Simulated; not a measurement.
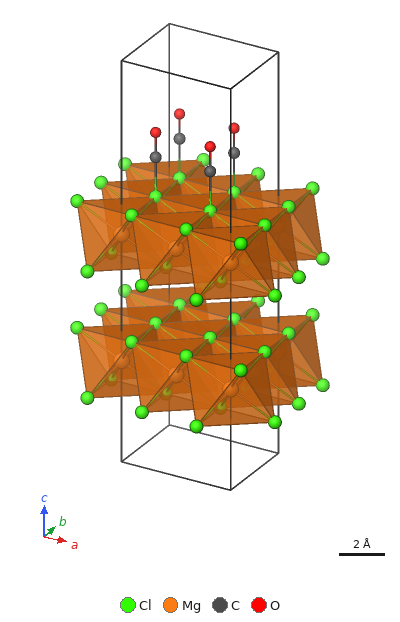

Fig. 1: The structure as given in the input (polyhedral view of the 2 × 2 repeat of the cell, with the vacuum cut short, seen slightly off an axis; polyhedra are completed across the faces of the cell).

# Mg2CCl4O: geometry relaxation (part 1 of 3)

System: Mg2CCl4O (slab, 8 atoms in the cell).
Method: DFT PBE+D3(BJ), scalar-relativistic, plane waves, PAW, no spin polarisation.

The structure derives from an entry of the Crystallography Open Database. The input holds or restrains some coordinates. It belongs to a series of runs on one base structure; here: CO put at a top Cl site.

**Input**
```yaml
crystal:
  lattice:
    - [3.6237027868, 0.0, 0.0]
    - [-1.8118513934, 3.1382186692, 0.0]
    - [0.0, 0.0, 28.7621154285]
  atoms:
    - { symbol: Cl, position: [0.6666666667, 0.3333333333, 0.2955276368] }
    - { symbol: Mg, position: [0.0, 0.0, 0.3433946608] }
    - { symbol: Cl, position: [0.3333333333, 0.6666666667, 0.3912616848] }
    - { symbol: Cl, position: [0.6666666667, 0.3333333333, 0.4997187119] }
    - { symbol: Mg, position: [0.0, 0.0, 0.5476219719] }
    - { symbol: Cl, position: [0.3333333333, 0.6666666667, 0.5956689821] }
    - { symbol: C, position: [0.3333333333, 0.6666666667, 0.6596420234] }
    - { symbol: O, position: [0.3333333333, 0.6666666667, 0.6996251743] }
basis:
  ecutwfc: 420
kpoints:
  mp_grid: { grid: [9, 9, 1] }
hamiltonian:
  xc: pbe
  dispersion: d3bj
scf:
  occupations: { method: gaussian, width: 0.05 }
output:
  forces: true
  eigenvalues: true
  write_density: true
  write_potential: true
  elf: true
  volumetric_format: npy
relax:
  adjacent_minimum: "off"
  f_tol: 0.03
  max_steps: 70
  constraints: [{ sites: [0, 1, 2] }]
efield:
  axis: 3
  dipole_correction: true
  ramp_width: 0.04
```

Command:
```bash
dft run input.yaml --threads 1 --pin off --max-ram 3072MiB --backend cpu --events-out ev --progress --plain --runs-dir out
```

**What the program printed**
```
Engine: dft, aarch64-unknown-linux-gnu
Pseudopotentials: kind: paw
Pseudopotential: Cl, paw, valence charge 7, recommended cutoff 420 eV (normal), Cl.paw
Pseudopotential: Mg, paw, valence charge 10, recommended cutoff 420 eV (normal), Mg.paw
Pseudopotential: C, paw, valence charge 4, recommended cutoff 420 eV (normal), C.paw
Pseudopotential: O, paw, valence charge 6, recommended cutoff 420 eV (normal), O.paw
Functional definition: PBE
  parameter kappa = 0.804
  parameter beta = 0.06672455060314922
  exchange = pbe_x(kappa = kappa, mu = beta*pi^2/3)
  correlation = pbe_c(beta = beta)
Crystal: 8 atoms, lattice volume = 327.082 Å³
Basis set: ecut = 420 eV, 6313 PW (Γ), exchange–correlation on 50×50×400 points (8 copies of the dense FFT grid, shifted against one another)
Bands: 37, of which v1, the nominal top of the filled ones, is band 29 counted from 1 (28 counted from 0)
Symmetry: 6 space group operations
Space group: P3m1 (ITA 156), of the structure as read, at distance tolerance 6.9e-5 Å
k-points: 12 of 81 (time reversal used)
Non-local potential: Cl, projectors of the file, l = 0: 2, l = 1: 2, l = 2: 2
Non-local potential: Mg, projectors of the file, l = 0: 3, l = 1: 2, l = 2: 1
Non-local potential: C, projectors of the file, l = 0: 2, l = 1: 2, l = 2: 1
Non-local potential: O, projectors of the file, l = 0: 2, l = 1: 2, l = 2: 1
PAW form: soft (Blöchl's): semilocal exchange-correlation on the pseudo side does not see the compensation charge
PAW one-centre angular grid: Cl, 110 points (default); XC on 64 Gauss nodes
PAW one-centre angular grid: Mg, 110 points (default); XC on 64 Gauss nodes
PAW one-centre angular grid: C, 110 points (default); XC on 64 Gauss nodes
PAW one-centre angular grid: O, 110 points (default); XC on 64 Gauss nodes
Initial density: superposition of atomic densities (neutral atoms: chi_scale 0, normalization atom), corrected by the library's trained network
Initial wavefunctions: pseudopotential atomic-orbital guess
Functional: x = pbe(κ = 0.804, μ = 0.2195149727645171), c = pbe(β = 0.06672455060314922)
SCF iter   1: F=—  HF=-8990.148623 eV  |F-HF|=—  |Δ(HF+E_count)|=         —  Δρ=1.01e-2  dr2=9.45e-1  ethr=1.77e-3  p=-0.158 e·Å  D=-8.76e-2 V/Å  ΔV_dip=2.52 eV  dr2_dipole=1.99e-1  V_vac-E_F(+/−)=6.29/3.77 eV  ⟨swp⟩=12.2  Hψ=2722  notcnv=0  defer=3
efield: sawtooth ramp at fractional position 0.9776 (placed from the atoms, in the widest stretch of the axis that holds none; the zero of the levels goes with the place), width 0.0400; the density the first Hamiltonian is built on has a dipole p = -0.158 e·Å; the dipole correction subtracts the counter field D = -8.76e-2 V/Å, which shifts the + side's vacuum level by +2.52 eV against the − side's; the planar-averaged density in the ramp window peaks in size at 5.2e-6 e/Å³
preconditioner: auto → Resta (q_TF=auto, 2.045 Å⁻¹)  ε∞=2.3  [insulator: Δε(μ)=1.076 eV  Ē_g=11.231 eV  σ=0.050 eV  W_gap=1.00  n_scr=36 (ndim 8)  ℏωp=12.7 eV  f_vac=0.516  D(μ)=0.00/eV (n_scr^D=0)  ε∞_Penn≈2.3  vacuum switching on, ρ_ref=9.1e-3 e/Å³]
SCF iter   2: F=—  HF=-8990.029059 eV  |F-HF|=—  |Δ(HF+E_count)|=   1.20e-1  Δρ=1.11e-2  dr2=5.04e-1  ethr=1.63e-3  p=0.053 e·Å  D=2.93e-2 V/Å  ΔV_dip=-0.84 eV  dr2_dipole=5.89e-2  V_vac-E_F(+/−)=4.55/5.39 eV  ⟨swp⟩=3.8  Hψ=878  notcnv=0  defer=25
SCF iter   3: F=—  HF=-8989.948726 eV  |F-HF|=—  |Δ(HF+E_count)|=   8.03e-2  Δρ=3.78e-3  dr2=4.29e-2  ethr=8.69e-4  p=-0.014 e·Å  D=-7.92e-3 V/Å  ΔV_dip=0.23 eV  dr2_dipole=3.53e-3  V_vac-E_F(+/−)=4.94/4.71 eV  ⟨swp⟩=3.0  Hψ=894  notcnv=0  defer=32
SCF iter   4: F=—  HF=-8989.942630 eV  |F-HF|=—  |Δ(HF+E_count)|=   6.10e-3  Δρ=1.41e-3  dr2=5.63e-3  ethr=7.40e-5  p=0.009 e·Å  D=4.80e-3 V/Å  ΔV_dip=-0.14 eV  dr2_dipole=6.36e-5  V_vac-E_F(+/−)=4.53/4.67 eV  ⟨swp⟩=2.3  Hψ=755  notcnv=0  defer=36
SCF iter   5: F=—  HF=-8989.942290 eV  |F-HF|=—  |Δ(HF+E_count)|=   3.40e-4  Δρ=4.51e-4  dr2=5.55e-4  ethr=9.71e-6  p=0.017 e·Å  D=9.42e-3 V/Å  ΔV_dip=-0.27 eV  dr2_dipole=2.98e-5  V_vac-E_F(+/−)=4.43/4.70 eV  ⟨swp⟩=2.0  Hψ=687  notcnv=0  defer=36
SCF iter   6: F=—  HF=-8989.942403 eV  |F-HF|=—  |Δ(HF+E_count)|=   1.13e-4  Δρ=1.20e-4  dr2=7.70e-5  ethr=9.57e-7  p=0.015 e·Å  D=8.42e-3 V/Å  ΔV_dip=-0.24 eV  dr2_dipole=3.59e-6  V_vac-E_F(+/−)=4.41/4.65 eV  ⟨swp⟩=2.0  Hψ=625  notcnv=0  defer=36
SCF iter   7: F=-8989.942413 eV  HF=-8989.942415 eV  |F-HF|=1.76e-6  |Δ(HF+E_count)|=   1.19e-5  Δρ=3.65e-5  dr2=6.64e-6  ethr=3.88e-8  p=0.016 e·Å  D=8.85e-3 V/Å  ΔV_dip=-0.25 eV  dr2_dipole=5.09e-8  V_vac-E_F(+/−)=4.38/4.64 eV  ⟨swp⟩=25.7  Hψ=5038  notcnv=0
SCF 1 converged in 7 iterations: F = -8989.942413 eV  dr2 = 6.64e-6
  greatest PAW one-centre occupation: 1.000 electrons in one spin orbital (limit 2), on the Mg atom at site 1 (counted from 0), in its partial waves of l = 0
relax step   1: F+E_penalty+E_count = -8989.94241333 eV  Δ(F+E_penalty+E_count) = +0.000e0 eV  max|allowed force component| = 1.167e1 eV/Å  Δτ_max = 0.0000 Å  (7 SCF iters, dr2 threshold 2.25e-5 eV, accepted)
Initial density: handed on by an earlier stage of this run
Initial wavefunctions: those handed on with the density
iter 1 solved again at ethr=8.15e-4 eV; its pass at ethr=3.10e-3 eV (dr2=4.73e-1 eV) is discarded
SCF iter   1: F=—  HF=-8992.588832 eV  |F-HF|=—  |Δ(HF+E_count)|=         —  Δρ=1.94e-2  dr2=4.82e-1  ethr=8.15e-4  p=0.016 e·Å  D=8.85e-3 V/Å  ΔV_dip=-0.25 eV  dr2_dipole=1.14e-2  V_vac-E_F(+/−)=5.13/5.38 eV  ⟨swp⟩=1.0  Hψ=2040  notcnv=0  defer=25
efield: sawtooth ramp at fractional position 0.9776 (handed on by an earlier solve), width 0.0400; the density the first Hamiltonian is built on has a dipole p = 0.016 e·Å; the dipole correction subtracts the counter field D = 8.85e-3 V/Å, which shifts the + side's vacuum level by -0.25 eV against the − side's; the planar-averaged density in the ramp window peaks in size at 1.8e-6 e/Å³
preconditioner: auto → Resta (q_TF=auto, 2.045 Å⁻¹)  ε∞=2.2  [insulator: Δε(μ)=2.452 eV  Ē_g=11.711 eV  σ=0.050 eV  W_gap=1.00  n_scr=36 (ndim 8)  ℏωp=13.0 eV  f_vac=0.506  D(μ)=0.00/eV (n_scr^D=0)  ε∞_Penn≈2.2  vacuum switching on, ρ_ref=9.9e-3 e/Å³]
SCF iter   2: F=—  HF=-8992.519503 eV  |F-HF|=—  |Δ(HF+E_count)|=   6.93e-2  Δρ=1.03e-2  dr2=1.61e-1  ethr=8.15e-4  p=-0.030 e·Å  D=-1.69e-2 V/Å  ΔV_dip=0.48 eV  dr2_dipole=3.51e-3  V_vac-E_F(+/−)=5.25/4.76 eV  ⟨swp⟩=3.0  Hψ=767  notcnv=0  defer=26
SCF iter   3: F=—  HF=-8992.512257 eV  |F-HF|=—  |Δ(HF+E_count)|=   7.25e-3  Δρ=6.31e-3  dr2=1.00e-1  ethr=2.78e-4  p=0.003 e·Å  D=1.62e-3 V/Å  ΔV_dip=-0.05 eV  dr2_dipole=2.92e-3  V_vac-E_F(+/−)=4.82/4.87 eV  ⟨swp⟩=3.0  Hψ=870  notcnv=0  defer=43
SCF iter   4: F=—  HF=-8992.496245 eV  |F-HF|=—  |Δ(HF+E_count)|=   1.60e-2  Δρ=7.91e-4  dr2=1.56e-3  ethr=1.73e-4  p=-0.008 e·Å  D=-4.62e-3 V/Å  ΔV_dip=0.13 eV  dr2_dipole=3.95e-6  V_vac-E_F(+/−)=4.90/4.77 eV  ⟨swp⟩=2.0  Hψ=700  notcnv=0  defer=43
SCF iter   5: F=—  HF=-8992.496336 eV  |F-HF|=—  |Δ(HF+E_count)|=   9.07e-5  Δρ=3.13e-4  dr2=2.14e-4  ethr=2.69e-6  p=-0.010 e·Å  D=-5.41e-3 V/Å  ΔV_dip=0.16 eV  dr2_dipole=6.02e-6  V_vac-E_F(+/−)=4.88/4.73 eV  ⟨swp⟩=2.3  Hψ=732  notcnv=0  defer=44
SCF iter   6: F=-8992.496399 eV  HF=-8992.496398 eV  |F-HF|=1.33e-6  |Δ(HF+E_count)|=   6.19e-5  Δρ=7.71e-5  dr2=1.75e-5  ethr=1.72e-7  p=-0.008 e·Å  D=-4.53e-3 V/Å  ΔV_dip=0.13 eV  dr2_dipole=1.42e-7  V_vac-E_F(+/−)=4.88/4.75 eV  ⟨swp⟩=19.6  Hψ=4480  notcnv=0
SCF 2 converged in 6 iterations: F = -8992.496399 eV  dr2 = 1.75e-5
[... from here on the iterations of each SCF are left out, up to the last one ...]
relax step   2: F+E_penalty+E_count = -8992.49639910 eV  Δ(F+E_penalty+E_count) = -2.554e0 eV  max|allowed force component| = 6.563e0 eV/Å  Δτ_max = 0.1941 Å  (6 SCF iters, dr2 threshold 1.00e-4 eV, accepted)
efield: sawtooth ramp at fractional position 0.9776 (handed on by an earlier solve), width 0.0400; the density the first Hamiltonian is built on has a dipole p = -0.008 e·Å; the dipole correction subtracts the counter field D = -4.53e-3 V/Å, which shifts the + side's vacuum level by +0.13 eV against the − side's; the planar-averaged density in the ramp window peaks in size at 1.0e-6 e/Å³
preconditioner: auto → Resta (q_TF=auto, 2.045 Å⁻¹)  ε∞=2.2  [insulator: Δε(μ)=3.961 eV  Ē_g=11.880 eV  σ=0.050 eV  W_gap=1.00  n_scr=36 (ndim 8)  ℏωp=13.0 eV  f_vac=0.506  D(μ)=0.00/eV (n_scr^D=0)  ε∞_Penn≈2.2  vacuum switching on, ρ_ref=1.0e-2 e/Å³]
SCF 3 converged in 6 iterations: F = -8993.875962 eV  dr2 = 3.16e-6
relax step   3: F+E_penalty+E_count = -8993.87596205 eV  Δ(F+E_penalty+E_count) = -1.380e0 eV  max|allowed force component| = 1.842e0 eV/Å  Δτ_max = 0.1950 Å  (6 SCF iters, dr2 threshold 1.00e-4 eV, accepted)
efield: sawtooth ramp at fractional position 0.9776 (handed on by an earlier solve), width 0.0400; the density the first Hamiltonian is built on has a dipole p = 0.027 e·Å; the dipole correction subtracts the counter field D = 1.50e-2 V/Å, which shifts the + side's vacuum level by -0.43 eV against the − side's; the planar-averaged density in the ramp window peaks in size at 7.1e-7 e/Å³
preconditioner: auto → Resta (q_TF=auto, 2.045 Å⁻¹)  ε∞=2.2  [insulator: Δε(μ)=4.263 eV  Ē_g=11.870 eV  σ=0.050 eV  W_gap=1.00  n_scr=36 (ndim 8)  ℏωp=13.0 eV  f_vac=0.505  D(μ)=0.00/eV (n_scr^D=0)  ε∞_Penn≈2.2  vacuum switching on, ρ_ref=1.0e-2 e/Å³]
SCF 4 converged in 6 iterations: F = -8994.355343 eV  dr2 = 8.83e-7
relax step   4: F+E_penalty+E_count = -8994.35534347 eV  Δ(F+E_penalty+E_count) = -4.794e-1 eV  max|allowed force component| = 1.568e0 eV/Å  Δτ_max = 0.1965 Å  (6 SCF iters, dr2 threshold 1.00e-4 eV, accepted)
efield: sawtooth ramp at fractional position 0.9776 (handed on by an earlier solve), width 0.0400; the density the first Hamiltonian is built on has a dipole p = 0.047 e·Å; the dipole correction subtracts the counter field D = 2.61e-2 V/Å, which shifts the + side's vacuum level by -0.75 eV against the − side's; the planar-averaged density in the ramp window peaks in size at 8.4e-7 e/Å³
preconditioner: auto → Resta (q_TF=auto, 2.045 Å⁻¹)  ε∞=2.2  [insulator: Δε(μ)=4.127 eV  Ē_g=11.791 eV  σ=0.050 eV  W_gap=1.00  n_scr=36 (ndim 8)  ℏωp=13.0 eV  f_vac=0.501  D(μ)=0.00/eV (n_scr^D=0)  ε∞_Penn≈2.2  vacuum switching on, ρ_ref=1.0e-2 e/Å³]
SCF 5 converged in 6 iterations: F = -8994.515380 eV  dr2 = 9.74e-7
relax step   5: F+E_penalty+E_count = -8994.51537951 eV  Δ(F+E_penalty+E_count) = -1.600e-1 eV  max|allowed force component| = 6.440e-1 eV/Å  Δτ_max = 0.1931 Å  (6 SCF iters, dr2 threshold 1.00e-4 eV, accepted)
efield: sawtooth ramp at fractional position 0.9776 (handed on by an earlier solve), width 0.0400; the density the first Hamiltonian is built on has a dipole p = 0.045 e·Å; the dipole correction subtracts the counter field D = 2.47e-2 V/Å, which shifts the + side's vacuum level by -0.71 eV against the − side's; the planar-averaged density in the ramp window peaks in size at 7.8e-7 e/Å³
preconditioner: auto → Resta (q_TF=auto, 2.045 Å⁻¹)  ε∞=2.2  [insulator: Δε(μ)=4.155 eV  Ē_g=11.752 eV  σ=0.050 eV  W_gap=1.00  n_scr=36 (ndim 8)  ℏωp=13.0 eV  f_vac=0.498  D(μ)=0.00/eV (n_scr^D=0)  ε∞_Penn≈2.2  vacuum switching on, ρ_ref=1.0e-2 e/Å³]
SCF 6 converged in 5 iterations: F = -8994.581980 eV  dr2 = 2.24e-5
relax step   6: F+E_penalty+E_count = -8994.58198027 eV  Δ(F+E_penalty+E_count) = -6.660e-2 eV  max|allowed force component| = 2.968e-1 eV/Å  Δτ_max = 0.1945 Å  (5 SCF iters, dr2 threshold 6.99e-5 eV, accepted)
efield: sawtooth ramp at fractional position 0.9776 (handed on by an earlier solve), width 0.0400; the density the first Hamiltonian is built on has a dipole p = 0.041 e·Å; the dipole correction subtracts the counter field D = 2.29e-2 V/Å, which shifts the + side's vacuum level by -0.66 eV against the − side's; the planar-averaged density in the ramp window peaks in size at 9.5e-7 e/Å³
preconditioner: auto → Resta (q_TF=auto, 2.045 Å⁻¹)  ε∞=2.2  [insulator: Δε(μ)=4.230 eV  Ē_g=11.753 eV  σ=0.050 eV  W_gap=1.00  n_scr=36 (ndim 8)  ℏωp=13.0 eV  f_vac=0.495  D(μ)=0.00/eV (n_scr^D=0)  ε∞_Penn≈2.2  vacuum switching on, ρ_ref=1.0e-2 e/Å³]
SCF 7 converged in 6 iterations: F = -8994.618271 eV  dr2 = 2.39e-6
relax step   7: F+E_penalty+E_count = -8994.61827066 eV  Δ(F+E_penalty+E_count) = -3.629e-2 eV  max|allowed force component| = 1.622e-1 eV/Å  Δτ_max = 0.2000 Å  (6 SCF iters, dr2 threshold 1.49e-5 eV, accepted)
efield: sawtooth ramp at fractional position 0.9776 (handed on by an earlier solve), width 0.0400; the density the first Hamiltonian is built on has a dipole p = 0.042 e·Å; the dipole correction subtracts the counter field D = 2.30e-2 V/Å, which shifts the + side's vacuum level by -0.66 eV against the − side's; the planar-averaged density in the ramp window peaks in size at 2.3e-6 e/Å³
preconditioner: auto → Resta (q_TF=auto, 2.045 Å⁻¹)  ε∞=2.2  [insulator: Δε(μ)=4.291 eV  Ē_g=11.749 eV  σ=0.050 eV  W_gap=1.00  n_scr=36 (ndim 8)  ℏωp=13.0 eV  f_vac=0.491  D(μ)=0.00/eV (n_scr^D=0)  ε∞_Penn≈2.2  vacuum switching on, ρ_ref=1.0e-2 e/Å³]
SCF 8 converged in 8 iterations: F = -8994.642250 eV  dr2 = 1.19e-8
```

Timing: the PBE+D3(BJ) relaxation behind this (8 atoms in its input) needed 3.4 min on one thread (processor not recorded). The program was a development build.
